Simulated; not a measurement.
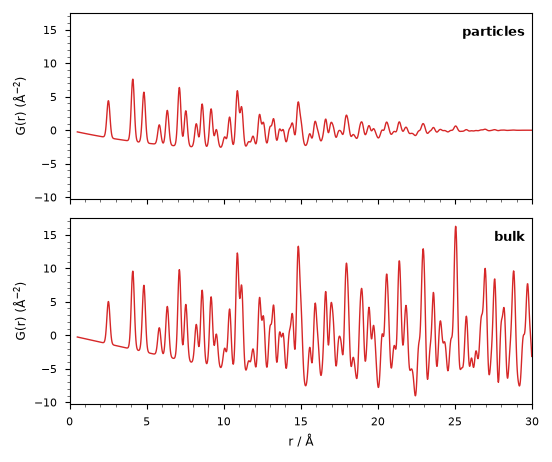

The curve is a calculated X-ray PDF: distances of the static structure, each pair weighted by the product of the atomic numbers (X-ray weights at Q = 0), broadened by Gaussians with σ = 0.10 Å, for spherical particles of Ge with the bulk structure: the bulk G(r) is multiplied by the envelope of a sphere of diameter D, 1 − 3r/2D + r³/2D³, with no surface relaxation. The number density is 0.0408 atoms per Å³. Structure used: the geometry relaxed with the program, DFT, revPBE, plane waves (420 eV) with PAW, scalar-relativistic.

Q: How large are the particles?

A: About 30 Å (3.0 nm): the signal is half of the bulk amplitude at r ≈ 10.4 Å and vanishes at r = D, fading from view somewhat earlier.

Q: Roughly how many atoms does one particle hold?

A: About 580 (number density 0.0408 Å⁻³ times πD³/6).

The revPBE relaxation behind this (2 atoms in its input) needed 3.7 s (wall time) on one thread (processor not recorded). The program was a development build.
